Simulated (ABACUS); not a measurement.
## Single-point calculation at one volume of an equation of state of TiO2 (part 2 of 2)

TiO2 (P4₂/mnm, 6 atoms in the cell); Kohn-Sham DFT of a periodic cell, PBE, PseudoDojo NC SR 0.4.1 PBE standard, no spin polarisation (ABACUS 3.10.1); cutoff 1360.57 eV, 4×4×6 k-mesh, fermi-dirac of 0.05 eV. The structure derives from a Materials Project entry. It belongs to a series of runs on one base structure; here: volume scaled by 0.94.

Geometry of the input (Å; fractional positions):
```
4.5059  0.0000  0.0000
0.0000  4.5059  0.0000
0.0000  0.0000  2.8988
Ti 0.0000  0.0000  0.5000
Ti 0.5000  0.5000  0.0000
O  0.3043  0.3043  0.5000
O  0.1957  0.8043  0.0000
O  0.8043  0.1957  0.0000
O  0.6957  0.6957  0.5000
```

What the program printed, continued
```
----------------------------------------------------------

 LCAO ALGORITHM --------------- ION=   1  ELEC=   6--------------------------------

 Density error is 0.00291821731453
----------------------------------------------------------
     Energy           Rydberg                 eV
----------------------------------------------------------
 E_KohnSham     -370.3561247534      -5038.9535858451
 E_Harris       -370.0856667288      -5035.2738156405
 E_Fermi        0.8063713190         10.9712446421
----------------------------------------------------------

 LCAO ALGORITHM --------------- ION=   1  ELEC=   7--------------------------------

 Density error is 0.000912248261643
----------------------------------------------------------
     Energy           Rydberg                 eV
----------------------------------------------------------
 E_KohnSham     -370.3561722475      -5038.9542320349
 E_Harris       -370.2862427091      -5038.0027918553
 E_Fermi        0.8088125362         11.0044591067
----------------------------------------------------------

 LCAO ALGORITHM --------------- ION=   1  ELEC=   8--------------------------------

 Density error is 0.000123529486966
----------------------------------------------------------
     Energy           Rydberg                 eV
----------------------------------------------------------
 E_KohnSham     -370.3561854775      -5038.9544120392
 E_Harris       -370.3444798312      -5038.7951485497
 E_Fermi        0.8077001337         10.9893240939
----------------------------------------------------------

 LCAO ALGORITHM --------------- ION=   1  ELEC=   9--------------------------------

 Density error is 4.93289127737e-05
----------------------------------------------------------
     Energy           Rydberg                 eV
----------------------------------------------------------
 E_KohnSham     -370.3561854880      -5038.9544121812
 E_Harris       -370.3525413827      -5038.9048315858
 E_Fermi        0.8078458008         10.9913059957
----------------------------------------------------------

 LCAO ALGORITHM --------------- ION=   1  ELEC=  10--------------------------------

 Density error is 8.24966293783e-06
----------------------------------------------------------
     Energy           Rydberg                 eV
----------------------------------------------------------
 E_KohnSham     -370.3561855209      -5038.9544126290
 E_Harris       -370.3555425449      -5038.9456644915
 E_Fermi        0.8079019341         10.9920697296
----------------------------------------------------------

 LCAO ALGORITHM --------------- ION=   1  ELEC=  11--------------------------------

 Density error is 1.45572722255e-06
----------------------------------------------------------
     Energy           Rydberg                 eV
----------------------------------------------------------
 E_KohnSham     -370.3561855228      -5038.9544126546
 E_Harris       -370.3562919120      -5038.9558601544
 E_Fermi        0.8079159746         10.9922607594
----------------------------------------------------------

 LCAO ALGORITHM --------------- ION=   1  ELEC=  12--------------------------------

 Density error is 1.80065390217e-07
----------------------------------------------------------
     Energy           Rydberg                 eV
----------------------------------------------------------
 E_KohnSham     -370.3561855228      -5038.9544126554
 E_Harris       -370.3561728281      -5038.9542399347
 E_Fermi        0.8079137548         10.9922305577
----------------------------------------------------------

 LCAO ALGORITHM --------------- ION=   1  ELEC=  13--------------------------------

 Density error is 1.35975734743e-08
----------------------------------------------------------
     Energy           Rydberg                 eV
----------------------------------------------------------
 E_KohnSham     -370.3561855228      -5038.9544126554
 E_KS(sigma->0) -370.3561855228      -5038.9544126552
 E_Harris       -370.3561845820      -5038.9543998549
 E_band         -25.8551882356       -351.7778828673
 E_one_elec     -115.1875675652      -1567.2072576465
 E_Hartree      83.0044584300        1129.3335940526
 E_xc           -68.5820471965       -933.1066223770
 E_Ewald        -269.5910291912      -3667.9741266842
 E_entropy(-TS) -0.0000000000        -0.0000000003
 E_descf        0.0000000000         0.0000000000
 E_exx          0.0000000000         0.0000000000
 E_Fermi        0.8079139743         10.9922335442
----------------------------------------------------------

 charge density convergence is achieved
 final etot is -5038.9544127 eV
 EFERMI = 10.992233544 eV

 STATE ENERGY(eV) AND OCCUPATIONS    NSPIN == 1
 1/24 kpoint (Cartesian) = 0.0000 0.0000 0.0000 (1683 pws)
       1       -46.7166      0.0208333
       2       -46.6935      0.0208333
       3       -23.1114      0.0208333
       4       -23.1114      0.0208333
       5       -22.9026      0.0208333
       6       -22.9026      0.0208333
       7       -22.8591      0.0208333
       8       -22.8171      0.0208333
       9       -8.41504      0.0208333
      10       -7.17464      0.0208333
      11       -6.26545      0.0208333
      12       -6.26545      0.0208333
      13        3.97593      0.0208333
      14        4.30320      0.0208333
      15        4.75123      0.0208333
      16        5.96085      0.0208333
      17        5.96085      0.0208333
      18        7.36482      0.0208333
      19        7.36482      0.0208333
      20        7.97786      0.0208333
      21        9.29027      0.0208333
      22        9.53602      0.0208333
      23        9.53602      0.0208333
      24        10.0662      0.0208333
      25        12.0153    2.70620e-11
      26        12.3436    3.80885e-14
      27        12.6089    1.88955e-16
      28        12.7094    2.53521e-17
      29        12.7094    2.53521e-17

 2/24 kpoint (Cartesian) = 0.25000 0.0000 0.0000 (1686 pws)
       1       -46.7131      0.0833333
       2       -46.6968      0.0833333
       3       -23.0857      0.0833333
       4       -23.0834      0.0833333
       5       -22.9335      0.0833333
       6       -22.9312      0.0833333
       7       -22.8529      0.0833333
       8       -22.8232      0.0833333
       9       -8.17309      0.0833333
      10       -7.18215      0.0833333
      11       -6.49514      0.0833333
      12       -6.37181      0.0833333
      13        4.36024      0.0833333
      14        4.57050      0.0833333
      15        5.20820      0.0833333
      16        5.98797      0.0833333
      17        6.00175      0.0833333
      18        6.98316      0.0833333
      19        7.21088      0.0833333
      20        8.00549      0.0833333
      21        8.50486      0.0833333
      22        8.90618      0.0833333
      23        9.15211      0.0833333
      24        9.81192      0.0833333
      25        12.3450    1.48176e-13
      26        12.6979    1.27513e-16
      27        12.9649    6.11173e-19
      28        13.0415    1.32131e-19
      29        13.0537    1.03627e-19

 3/24 kpoint (Cartesian) = 0.50000 0.0000 0.0000 (1674 pws)
       1       -46.7049      0.0416667
       2       -46.7049      0.0416667
       3       -23.0366      0.0416667
       4       -23.0366      0.0416667
       5       -22.9833      0.0416667
       6       -22.9833      0.0416667
       7       -22.8378      0.0416667
       8       -22.8378      0.0416667
       9       -7.58427      0.0416667
      10       -7.58427      0.0416667
      11       -6.57479      0.0416667
      12       -6.57479      0.0416667
      13        4.84518      0.0416667
      14        4.84518      0.0416667
      15        6.02779      0.0416667
      16        6.02779      0.0416667
      17        6.55641      0.0416667
      18        6.55641      0.0416667
      19        6.80980      0.0416667
      20        6.80980      0.0416667
      21        8.29910      0.0416667
      22        8.29910      0.0416667
      23        9.25642      0.0416667
      24        9.25642      0.0416667
      25        12.7599    1.84381e-17
      26        12.7599    1.84381e-17
      27        13.2978    3.92339e-22
      28        13.2978    3.92339e-22
      29        13.8927    2.66937e-27

 4/24 kpoint (Cartesian) = 0.25000 0.25000 0.0000 (1688 pws)
       1       -46.7108      0.0833333
       2       -46.6992      0.0833333
       3       -23.1199      0.0833333
       4       -23.0375      0.0833333
       5       -22.9825      0.0833333
       6       -22.8973      0.0833333
       7       -22.8485      0.0833333
       8       -22.8275      0.0833333
       9       -8.02273      0.0833333
      10       -7.27184      0.0833333
      11       -6.60892      0.0833333
      12       -6.34298      0.0833333
      13        4.14421      0.0833333
      14        4.92040      0.0833333
      15        5.54459      0.0833333
      16        5.92101      0.0833333
      17        6.02741      0.0833333
      18        6.79535      0.0833333
      19        7.47111      0.0833333
      20        8.11365      0.0833333
      21        8.18786      0.0833333
      22        8.83506      0.0833333
      23        8.83894      0.0833333
      24        9.61376      0.0833333
      25        12.1007    1.96301e-11
      26        12.7228    7.74774e-17
      27        12.8029    1.56162e-17
      28        13.3041    6.92725e-22
      29        13.4289    5.70904e-23

 5/24 kpoint (Cartesian) = 0.50000 0.25000 0.0000 (1672 pws)
       1       -46.7050      0.0833333
       2       -46.7050      0.0833333
       3       -23.0958      0.0833333
       4       -23.0958      0.0833333
       5       -22.9245      0.0833333
       6       -22.9245      0.0833333
       7       -22.8379      0.0833333
       8       -22.8379      0.0833333
       9       -7.64371      0.0833333
      10       -7.64371      0.0833333
      11       -6.49283      0.0833333
      12       -6.49283      0.0833333
      13        4.46215      0.0833333
      14        4.46215      0.0833333
      15        5.95094      0.0833333
      16        5.95094      0.0833333
      17        6.54371      0.0833333
      18        6.54371      0.0833333
      19        7.67994      0.0833333
      20        7.67994      0.0833333
      21        8.48359      0.0833333
      22        8.48359      0.0833333
      23        8.87606      0.0833333
      24        8.87606      0.0833333
      25        12.4608    1.46279e-14
      26        12.4608    1.46279e-14
      27        13.0129    2.34131e-19
      28        13.0129    2.34131e-19
      29        14.0554    2.06346e-28

 6/24 kpoint (Cartesian) = 0.50000 0.50000 0.0000 (1669 pws)
       1       -46.7050      0.0208333
       2       -46.7050      0.0208333
       3       -23.1285      0.0208333
       4       -23.1285      0.0208333
       5       -22.8920      0.0208333
       6       -22.8920      0.0208333
       7       -22.8380      0.0208333
       8       -22.8380      0.0208333
       9       -7.69713      0.0208333
      10       -7.69713      0.0208333
      11       -6.41688      0.0208333
      12       -6.41688      0.0208333
      13        4.15246      0.0208333
      14        4.15246      0.0208333
      15        5.87986      0.0208333
      16        5.87986      0.0208333
      17        7.02039      0.0208333
      18        7.02039      0.0208333
      19        7.68711      0.0208333
      20        7.68711      0.0208333
      21        8.67369      0.0208333
      22        8.67369      0.0208333
      23        8.90631      0.0208333
      24        8.90631      0.0208333
      25        12.0610    1.08596e-11
      26        12.0610    1.08596e-11
      27        12.7356    1.49968e-17
      28        12.7356    1.49968e-17
      29        14.1909    3.43257e-30

[... levels at 18 further k points ...]

 correction force for each atom along direction 1 is 1.34337e-14
 correction force for each atom along direction 2 is 1.20164e-14
 correction force for each atom along direction 3 is -1.39984e-14
------------------------------------------------------------------------------------------
 TOTAL-FORCE (eV/Angstrom)
------------------------------------------------------------------------------------------
                       Ti1         0.0000000000         0.0000000000         0.0000000000
                       Ti2         0.0000000000         0.0000000000         0.0000000000
                        O1        -0.1963369832        -0.1963369832         0.0000000000
                        O2         0.1963369832        -0.1963369832         0.0000000000
                        O3        -0.1963369832         0.1963369832         0.0000000000
                        O4         0.1963369832         0.1963369832         0.0000000000
------------------------------------------------------------------------------------------

----------------------------------------------------------------
 TOTAL-STRESS (KBAR)
----------------------------------------------------------------
       207.0635700959         0.0000000000         0.0000000000
         0.0000000000       207.0635700959         0.0000000000
         0.0000000000         0.0000000000       246.7493844595
----------------------------------------------------------------
 TOTAL-PRESSURE: 220.292175 KBAR

 --------------------------------------------
 !FINAL_ETOT_IS -5038.9544126554192189 eV
 --------------------------------------------
```

Standard output
```
ABACUS v3.10.132

               Atomic-orbital Based Ab-initio Computation at UStc

%%%%%%%%%%%%%%%%%%%%%%%%%%%%%%%%%%%%%%%%%%%%%%%%%%%%%%%%%%%%%%%%%%%%%%%%%%%%%%%%%%%%%%%%%%%%%%%%%%%%%%%%%
 Warning: the number of valence electrons in pseudopotential > 4 for Ti: [Ar] 3d2 4s2
 Pseudopotentials with additional electrons can yield (more) accurate outcomes, but may be less efficient.
 If you're confident that your chosen pseudopotential is appropriate, you can safely ignore this warning.
%%%%%%%%%%%%%%%%%%%%%%%%%%%%%%%%%%%%%%%%%%%%%%%%%%%%%%%%%%%%%%%%%%%%%%%%%%%%%%%%%%%%%%%%%%%%%%%%%%%%%%%%%

 UNIFORM GRID DIM        : 60 * 60 * 36
 UNIFORM GRID DIM(BIG)   : 12 * 12 * 12
 ---------------------------------------------------------
 Self-consistent calculations for electrons
 ---------------------------------------------------------
 SPIN    KPOINTS         PROCESSORS  THREADS     NBASE
 1       24              4           4           104
 ---------------------------------------------------------
 Use Systematically Improvable Atomic bases
 ---------------------------------------------------------
 ELEMENT ORBITALS        NBASE       NATOM       XC
 Ti      3s2p2d1f-7au    26          2
 O       2s2p1d-6au      13          4
 ---------------------------------------------------------
 Initial plane wave basis and FFT box
 ---------------------------------------------------------
 -------------------------------------------
 SELF-CONSISTENT :
 -------------------------------------------
 START CHARGE      : atomic
 ITER       ETOT/eV          EDIFF/eV         DRHO
 GE1     -5.02090986e+03   0.00000000e+00   1.6824e-01
 GE2     -4.98487721e+03   3.60326585e+01   3.7612e-01
 GE3     -5.03963665e+03  -5.47594462e+01   7.6620e-02
 GE4     -5.03853555e+03   1.10110290e+00   4.7343e-02
 GE5     -5.03893221e+03  -3.96663230e-01   8.6741e-03
 GE6     -5.03895359e+03  -2.13734270e-02   2.9182e-03
 GE7     -5.03895423e+03  -6.46189844e-04   9.1225e-04
 GE8     -5.03895441e+03  -1.80004255e-04   1.2353e-04
 GE9     -5.03895441e+03  -1.41978969e-07   4.9329e-05
 GE10    -5.03895441e+03  -4.47784524e-07   8.2497e-06
 GE11    -5.03895441e+03  -2.56736002e-08   1.4557e-06
 GE12    -5.03895441e+03  -7.83448517e-10   1.8007e-07
 GE13    -5.03895441e+03   3.86697195e-12   1.3598e-08
----------------------------------------------------------------
 TOTAL-STRESS (KBAR)
----------------------------------------------------------------
       207.0635700959         0.0000000000         0.0000000000
         0.0000000000       207.0635700959         0.0000000000
         0.0000000000         0.0000000000       246.7493844595
----------------------------------------------------------------
 TOTAL-PRESSURE: 220.292175 KBAR
```

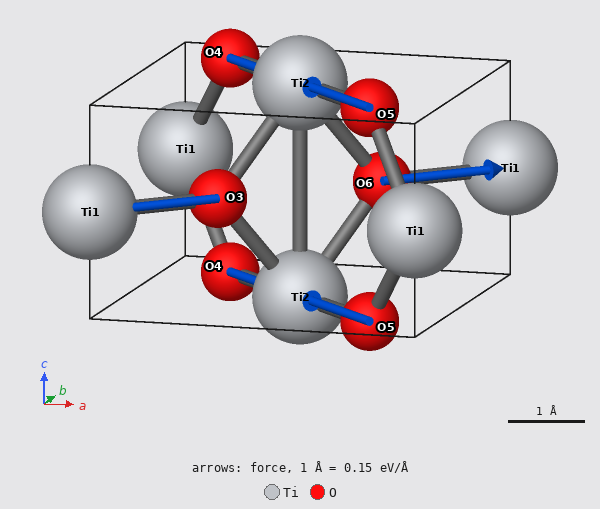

Fig. 1: Forces on the atoms as blue arrows (ball-and-stick view of the cell of the calculation, seen slightly off an axis; atoms are numbered from 1 in the order of the input). The largest act on all 4 O atoms (0.28 eV/Å). The geometry is not a stationary point of this energy.

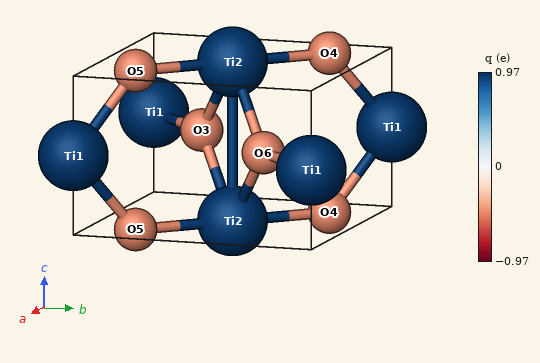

Fig. 2: Mulliken charges, as the colour of each atom (ball-and-stick view of the cell of the calculation, seen slightly off an axis; atoms are numbered from 1 in the order of the input). By element: Ti +0.91 to +0.92 and O −0.46 e.

Summary

```csv
quantity,value
outcome,converged
space group (tolerance 0.01 Å),P4₂/mnm (136)
electrons treated,48
free energy,−5038.9544 eV
Fermi energy,10.992 eV
gap on the k-point mesh,1.95 eV
pressure,22.03 GPa
largest force (length of the vector),0.278 eV/Å
```

Remarks

Points of doubt noted for this run: home made orbitals. The cell is under a pressure of 22 GPa at this level, so it is not at its volume of zero pressure.

Hardware: 4 MPI ranks of Intel Xeon 6975P-C (Granite Rapids). The host was shared with other jobs.
